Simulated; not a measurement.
The structure in question:

```cif
data_structure
_symmetry_space_group_name_H-M 'P 1'
_symmetry_Int_Tables_number 1
_cell_length_a 4.3067
_cell_length_b 10.3300
_cell_length_c 7.5810
_cell_angle_alpha 90.000
_cell_angle_beta 90.000
_cell_angle_gamma 90.000
_cell_volume 337.27
loop_
_atom_site_label
_atom_site_type_symbol
_atom_site_fract_x
_atom_site_fract_y
_atom_site_fract_z
_atom_site_occupancy
Ni1 Ni 0.50000 0.28122 0.25000 1
Ni2 Ni 0.00000 0.21878 0.75000 1
Yb1 Yb 0.00000 0.06221 0.25000 1
Yb2 Yb 0.50000 0.43779 0.75000 1
In1 In 0.00000 0.35197 0.05237 1
In2 In 0.50000 0.14803 0.55237 1
In3 In 0.50000 0.14803 0.94763 1
In4 In 0.00000 0.35197 0.44763 1
Ni3 Ni 0.00000 0.78122 0.25000 1
Ni4 Ni 0.50000 0.71878 0.75000 1
Yb3 Yb 0.50000 0.56221 0.25000 1
Yb4 Yb 0.00000 0.93779 0.75000 1
In5 In 0.50000 0.85197 0.05237 1
In6 In 0.00000 0.64803 0.55237 1
In7 In 0.00000 0.64803 0.94763 1
In8 In 0.50000 0.85197 0.44763 1
```

Question: Summarise the structure in words.

Answer: The formula is YbIn2Ni. Space group Cmcm (No. 63), lattice base-centred orthorhombic. With Z = 4, the cell contains 4 Yb, 8 In, 4 Ni.

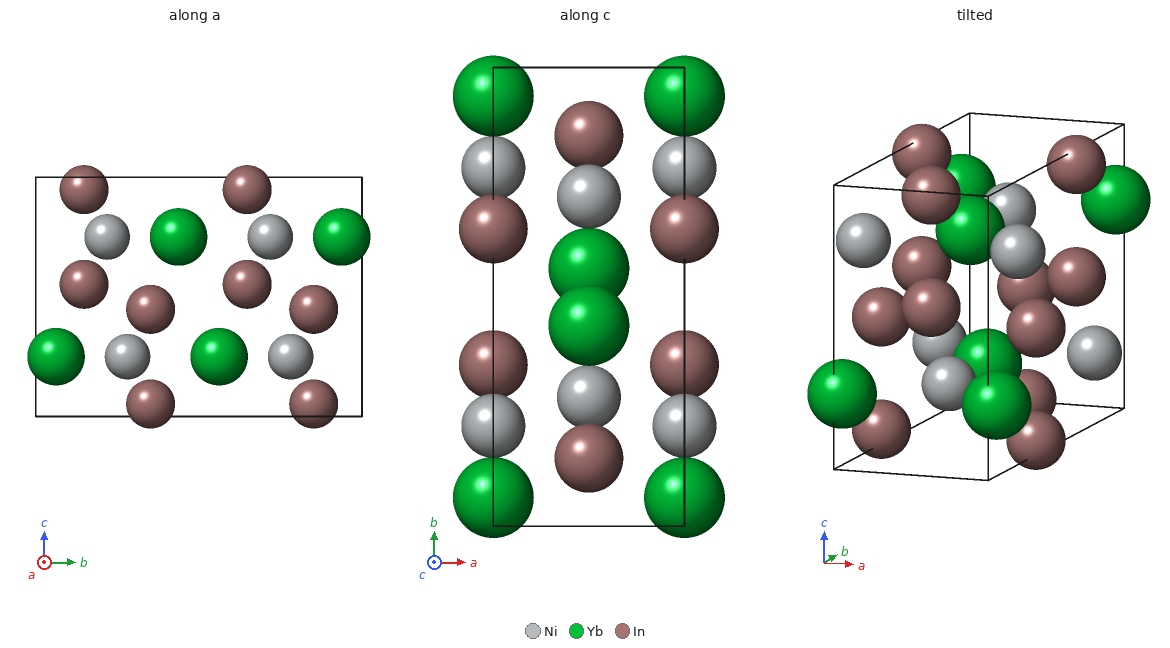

Spheres-only representation of a periodic structure, projected along the a axis, along the c axis and slightly off an axis. The parallelepiped is the conventional unit cell.

Its origin is a structure as deposited in the Crystallography Open Database. A calculation with the program used it as input.

Timing: the run behind this (8 atoms in its input) took 40 s of wall time on 2 threads of Arm Neoverse V1. Launch command: `dft run input.yaml --threads 2 --pin off --max-ram 5120MiB --backend cpu --events-out ev --progress --plain --runs-dir out`. The host was shared, and the program was a development build.
